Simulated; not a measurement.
Ni₃Ge: optical-spectrum calculation

Ni₃Ge (4 atoms in the cell), computed with DFT PBEsol, scalar-relativistic, plane waves, PAW, no spin polarisation.

The structure derives from a Materials Project entry. It belongs to a series of runs on one base structure; here: independent-particle dielectric function.

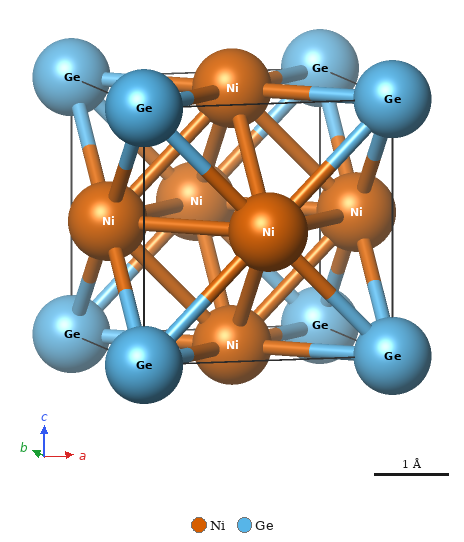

The input geometry (ball-and-stick view of the cell of the calculation, seen slightly off an axis). An atom can appear more than once, as a periodic image. Near neighbours in the periodic cell (some may lie outside the picture): Ni has 4 Ge at 2.49 Å and 8 Ni at 2.49 Å; Ge has 12 Ni at 2.49 Å.

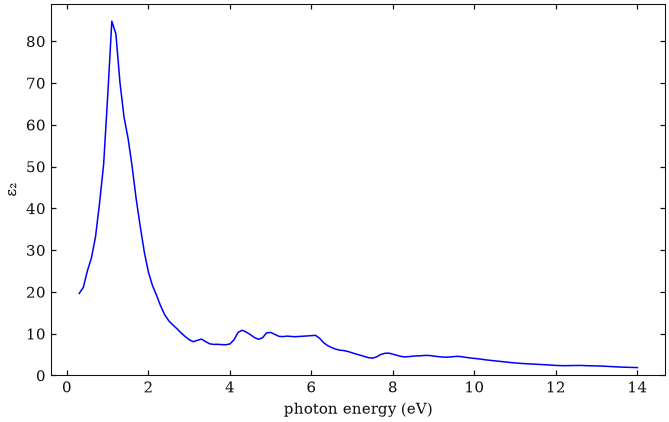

Imaginary part of the dielectric function from interband transitions of independent particles (the three axes agree). Its largest value, about 85, is at 1.1 eV.

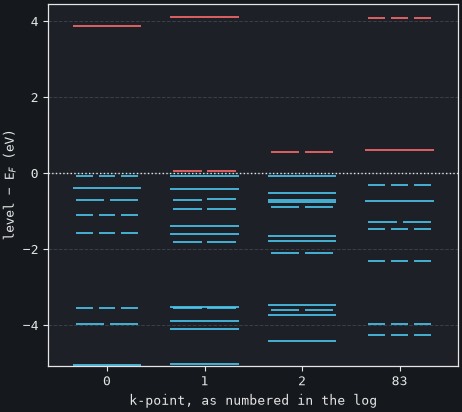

Kohn–Sham levels near the Fermi level (dotted) at the few k-points that the log prints; levels within 0.02 eV of each other stand side by side. The system is metallic on the full mesh.

The input that produced these results follows, with the program's output.

Input file
```yaml
crystal:
  lattice:
    - [3.5269858263, 0.0, 0.0]
    - [0.0, 3.5269858263, 0.0]
    - [0.0, 0.0, 3.5269858263]
  atoms:
    - { symbol: Ni, position: [0.5, 0.0, 0.5] }
    - { symbol: Ni, position: [0.0, 0.5, 0.5] }
    - { symbol: Ni, position: [0.5, 0.5, 0.0] }
    - { symbol: Ge, position: [0.0, 0.0, 0.0] }
basis:
  ecutwfc: 420
kpoints:
  mp_grid: { grid: [12, 12, 12] }
hamiltonian:
  xc: pbesol
scf:
  occupations: { method: fermi_dirac, width: 0.15 }
  n_extra_bands: 16
output:
  eigenvalues: true
  optics: { e_range: [0, 14], sigma: 0.1, nscf_kmesh: { grid: [20, 20, 20] } }
checkpoint:
  read: start.run
  write: ck
  compress: false
  write_wavefunctions: false
  write_every: 100000
```

Launch command:
```bash
dft run input.yaml --threads 2 --pin off --max-ram 6144MiB --backend cpu --events-out ev --progress --plain --runs-dir out
```

The program's output
```
Warning: checkpoint.read: basis.xc_grid differs: saved 2, current 1 (points along each axis for each point of the dense box; where the key is left out runs that use forces, runs that use the stress, dielectric runs by a finite field, finite-displacement phonons, runs of phonons.displacement_patterns under a GGA or a meta-GGA, phonons by method: dfpt, dielectric runs by the response, runs on support functions, runs on PAW files under a meta-GGA or a hybrid on one, runs at kind: all_electron or under a hybrid on a GGA, runs under a text's formulas of a gradient, and runs on PAW files that evaluate rPW86 or Becke's exchange or LYP's correlation can take a finer level, which can go by the root key accuracy; a number is taken as typed: the saved number, typed, holds this deck to the state's level, where the deck is accepted there); the SCF iterates at this deck's level from the saved density; a trajectory continued from that state goes on on another energy surface; basis.xc_grid: 2, typed and accepted, keeps it on the saved one
scf.n_extra_bands = 16 over 34 filled bands (N_el = 68.0): the run solves 50 bands
Engine: dft, x86_64-unknown-linux-gnu
Pseudopotentials: kind: paw
Pseudopotential: Ni, paw, valence charge 18, recommended cutoff 420 eV (normal), Ni.paw
Pseudopotential: Ge, paw, valence charge 14, recommended cutoff 420 eV (normal), Ge.paw
Functional definition: PBEsol
  exchange = pbesol_x
  correlation = pbesol_c
Crystal: 4 atoms, lattice volume = 43.874 Å³
Basis set: ecut = 420 eV, 847 PW (Γ)
Bands: 50, of which v1, the nominal top of the filled ones, is band 34 counted from 1 (33 counted from 0)
Symmetry: 48 space group operations
Space group: Pm-3m (ITA 221), of the structure as read, at distance tolerance 3.5e-5 Å
k-points: 84 of 1728
Non-local potential: Ni, projectors of the file, l = 0: 3, l = 1: 2, l = 2: 3, l = 3: 1
Non-local potential: Ge, projectors of the file, l = 0: 2, l = 1: 2, l = 2: 3, l = 3: 1
PAW form: soft (Blöchl's): semilocal exchange-correlation on the pseudo side does not see the compensation charge
PAW frozen core: Ni, regenerated for the run's functional, and the local potential with it (the file was generated under x = pbe(κ = 0.804, μ = 0.2195149727645171), c = pbe(β = 0.06672455060314922))
PAW frozen core: Ge, regenerated for the run's functional, and the local potential with it (the file was generated under x = pbe(κ = 0.804, μ = 0.2195149727645171), c = pbe(β = 0.06672455060314922))
PAW one-centre angular grid: Ni, 590 points (default); XC on 64 Gauss nodes
PAW one-centre angular grid: Ge, 590 points (default); XC on 64 Gauss nodes
Initial density: read from a saved state, or passed on in memory by an earlier SCF of this step, an earlier step, the calling program or the single point that the run made first
Initial wavefunctions: pseudopotential atomic-orbital guess
Functional: x = pbesol(κ = 0.804, μ = 0.12345679012345678), c = pbesol(β = 0.046)
iter 1 solved again at ethr=3.52e-8 eV; its pass at ethr=3.10e-3 eV (dr2=2.39e-5 eV) is discarded
SCF iter   1: F=—  HF=-21669.866297 eV  |F-HF|=—  |Δ(HF+E_count)|=         —  Δρ=3.89e-7  dr2=2.79e-11  ethr=3.52e-8  ⟨swp⟩=3.5  Hψ=27348  notcnv=0
eigensolver tolerance schedule: the retry pair's looser diagonalisation over-reported the residual by 859379.55 of it (diagonalisation noise at an unbounded share of the residual, at the tolerance the schedule requests for it); recorded, not acted on — ethr = c·dr2/N_el stays at c = 1.0e-1
preconditioner: auto → Kerker (q_TF=auto, 2.935 Å⁻¹)  [metal: Δε(μ)=0.068 eV  Ē_g=19.602 eV  σ=0.150 eV  W_gap=0.11  n_scr=18 (ndim 8)  ℏωp=37.2 eV  f_vac=0.000  D(μ)=2.09/eV (n_scr^D=18)]
SCF iter   2: F=—  HF=-21669.866300 eV  |F-HF|=—  |Δ(HF+E_count)|=   3.33e-6  Δρ=3.69e-7  dr2=3.84e-11  ethr=1.00e-12  ⟨swp⟩=3.2  Hψ=8773  notcnv=0
SCF iter   3: F=—  HF=-21669.866300 eV  |F-HF|=—  |Δ(HF+E_count)|=    0.00e0  Δρ=2.15e-7  dr2=1.51e-11  ethr=1.00e-12  ⟨swp⟩=1.0  Hψ=4181  notcnv=0
iter 4 did not close the SCF: its close was put off for the readings that it lacked (scf_convergence_deferred on its scf_iter line)
SCF iter   4: F=-21669.866300 eV  HF=-21669.866300 eV  |F-HF|=3.64e-12  |Δ(HF+E_count)|=  7.28e-12  Δρ=6.15e-8  dr2=8.79e-13  ethr=1.00e-12  ⟨swp⟩=1.0  Hψ=4181  notcnv=0
iter 5 did not close the SCF: its close was put off for the readings that it lacked (scf_convergence_deferred on its scf_iter line)
SCF iter   5: F=-21669.866300 eV  HF=-21669.866300 eV  |F-HF|=7.28e-12  |Δ(HF+E_count)|=  3.64e-12  Δρ=5.22e-8  dr2=5.39e-13  ethr=1.00e-12  ⟨swp⟩=1.0  Hψ=4181  notcnv=0
iter 6 did not close the SCF: its close was put off for the readings that it lacked (scf_convergence_deferred on its scf_iter line)
SCF iter   6: F=-21669.866300 eV  HF=-21669.866300 eV  |F-HF|=0.00e0  |Δ(HF+E_count)|=  3.64e-12  Δρ=2.76e-8  dr2=1.56e-13  ethr=1.00e-12  ⟨swp⟩=1.0  Hψ=4181  notcnv=0
iter 7 did not close the SCF: its close was put off for the readings that it lacked (scf_convergence_deferred on its scf_iter line)
SCF iter   7: F=-21669.866300 eV  HF=-21669.866300 eV  |F-HF|=0.00e0  |Δ(HF+E_count)|=    0.00e0  Δρ=1.36e-8  dr2=3.67e-14  ethr=1.00e-12  ⟨swp⟩=1.0  Hψ=4181  notcnv=0
SCF iter   8: F=-21669.866300 eV  HF=-21669.866300 eV  |F-HF|=7.28e-12  |Δ(HF+E_count)|=  7.28e-12  Δρ=3.07e-9  dr2=1.82e-15  ethr=1.00e-12  ⟨swp⟩=1.9  Hψ=9520  notcnv=0
SCF 1 converged in 8 iterations: F = -21669.866300 eV  dr2 = 1.82e-15
  greatest PAW one-centre occupation: 1.001 electrons in one spin orbital (limit 2), on the Ni atom at site 2 (counted from 0), in its partial waves of l = 1
NSCF: frozen V_eff on 286 k-points
Optics k sum: 0 of 286 k-points
Optics k sum: 15 of 286 k-points
Optics k sum: 29 of 286 k-points
Optics k sum: 43 of 286 k-points
Optics k sum: 58 of 286 k-points
Optics k sum: 72 of 286 k-points
Optics k sum: 86 of 286 k-points
Optics k sum: 101 of 286 k-points
Optics k sum: 115 of 286 k-points
Optics k sum: 129 of 286 k-points
Optics k sum: 143 of 286 k-points
Optics k sum: 158 of 286 k-points
Optics k sum: 172 of 286 k-points
Optics k sum: 186 of 286 k-points
Optics k sum: 201 of 286 k-points
Optics k sum: 215 of 286 k-points
Optics k sum: 229 of 286 k-points
Optics k sum: 244 of 286 k-points
Optics k sum: 258 of 286 k-points
Optics k sum: 272 of 286 k-points
Optics k sum: 286 of 286 k-points
Optics k sum: 0 of 286 k-points
Optics k sum: 15 of 286 k-points
Optics k sum: 29 of 286 k-points
Optics k sum: 43 of 286 k-points
Optics k sum: 58 of 286 k-points
Optics k sum: 72 of 286 k-points
Optics k sum: 86 of 286 k-points
Optics k sum: 101 of 286 k-points
Optics k sum: 115 of 286 k-points
Optics k sum: 129 of 286 k-points
Optics k sum: 143 of 286 k-points
Optics k sum: 158 of 286 k-points
Optics k sum: 172 of 286 k-points
Optics k sum: 186 of 286 k-points
Optics k sum: 201 of 286 k-points
Optics k sum: 215 of 286 k-points
Optics k sum: 229 of 286 k-points
Optics k sum: 244 of 286 k-points
Optics k sum: 258 of 286 k-points
Optics k sum: 272 of 286 k-points
Optics k sum: 286 of 286 k-points
SCF converged after 8 iterations
Free energy (F): -21669.866300 eV
Harris-Foulkes:  -21669.866300 eV  (|F-HF|=7.28e-12)
Internal energy: -21669.694258 eV  (E = F + TS)
E sigma→0 (E₀):  -21669.780279 eV
Entropy (-TS):   -0.172042 eV (-43.011 meV/atom)
Fermi energy:    18.714790 eV
--- Per-component energies (eV) ---
  E_band       = -835.281748
  E_kinetic    = 969.090752
  E_local      = -12152.103887  (includes V_loc(G=0)·N_el)
  E_nonlocal   = 2336.869888
  E_hartree    = 5152.242747
  E_xc         = -331.651852
  E_vxc        = -397.132548  (∫ρ·V_xc dr)
  E_paw        = -6771.044757  (= ΣΔE_a)
  E_vpaw       = -1896.493647  (= ΣTr[D̂ρ^β])
  E_aug_tail   = 0.002204  (compensation charges beyond the density's cutoff)
  E_ewald      = -10874.609156
  E_core_change = 1.509803  (= ΣΔE_core)
  E_smearing   = -0.172042  (= −TS)
  E_closure    = 0.000000  (closes the sum)
  Σ components = -21669.866300   (vs F -21669.866300, Δ=0.00e0)
--- Band table (eV; the first three rows and the last of 84) ---
  k-point 0: bands = ["-84.2070", "-84.1733", "-84.1733", "-44.8279", "-44.8279", "-44.8279", "-44.7737", "-44.7737", "-44.7737", "-44.6206", "-44.6206", "-44.6206", "-6.0073", "-6.0073", "-5.9924", "-5.9924", "-5.9924", "5.9970", "13.6700", "14.7577", "14.7577", "15.1729", "15.1729", "15.1729", "17.1439", "17.1439", "17.1439", "17.6053", "17.6053", "17.6053", "18.0203", "18.0203", "18.3301", "18.6382", "18.6382", "18.6382", "22.5796", "25.4820", "25.4820", "29.1185", "29.1185", "29.1185", "32.1012", "32.1012", "32.1012", "34.8191", "34.8191", "34.8191", "36.3113", "40.0057"]
  k-point 1: bands = ["-84.2065", "-84.1738", "-84.1733", "-44.8267", "-44.8267", "-44.8263", "-44.7740", "-44.7740", "-44.7738", "-44.6226", "-44.6215", "-44.6215", "-6.0070", "-6.0055", "-5.9924", "-5.9924", "-5.9923", "6.0763", "13.6801", "14.6124", "14.8128", "15.1601", "15.1601", "15.1925", "16.9036", "16.9036", "17.1209", "17.3320", "17.7810", "17.7810", "18.0203", "18.0262", "18.2961", "18.6383", "18.7850", "18.7850", "22.8275", "25.4780", "25.7672", "28.8714", "28.9441", "28.9441", "31.7222", "31.7222", "31.7603", "34.8249", "35.6178", "35.6178", "36.6465", "40.1824"]
  k-point 2: bands = ["-84.2050", "-84.1752", "-84.1732", "-44.8232", "-44.8232", "-44.8215", "-44.7752", "-44.7752", "-44.7741", "-44.6280", "-44.6238", "-44.6238", "-6.0061", "-6.0005", "-5.9924", "-5.9924", "-5.9921", "6.3103", "13.5502", "14.2984", "14.9719", "15.1156", "15.1156", "15.2485", "16.6126", "16.6126", "16.9266", "17.0557", "17.8312", "17.8312", "17.9483", "18.0153", "18.1996", "18.6385", "19.2853", "19.2853", "23.1922", "25.4667", "26.6120", "28.2686", "28.2686", "28.4214", "30.9770", "31.5114", "31.5114", "34.8415", "37.2204", "37.2204", "37.3723", "39.7151"]
  k-point 83: bands = ["-84.1844", "-84.1844", "-84.1844", "-44.8507", "-44.8507", "-44.8507", "-44.7800", "-44.7220", "-44.7220", "-44.7220", "-44.5904", "-44.5904", "-6.0057", "-6.0057", "-6.0057", "-5.9671", "-5.9671", "9.5773", "14.4517", "14.4517", "14.4517", "14.7336", "14.7336", "14.7336", "16.4111", "16.4111", "16.4111", "17.2596", "17.2596", "17.2596", "17.4404", "17.4404", "17.9970", "18.4083", "18.4083", "18.4083", "19.3309", "22.8097", "22.8097", "22.8097", "35.9606", "35.9606", "35.9606", "39.2364", "39.2364", "39.2364", "39.3366", "39.3366", "39.6181", "41.5612"]
```

Key numbers

- outcome: converged
- space group (tolerance 0.01 Å): Pm-3m (221)
- electrons treated: 68
- free energy: −21669.8663 eV
- Fermi energy: 18.715 eV
- gap on the k-point mesh: none (metallic)
- hardware: 2 threads of Intel Xeon @ 2.50GHz (Skylake/Cascade Lake), 189 GiB of memory available, shared host
- wall time: 4.5 min (CPU time 6.4 min)
- peak memory: 2.7 GiB

Results are sensitive to the k-point mesh. Warnings of the run: the optical spectrum is taken on partly filled bands. The run has no spin polarisation, so a magnetic state may lie lower.
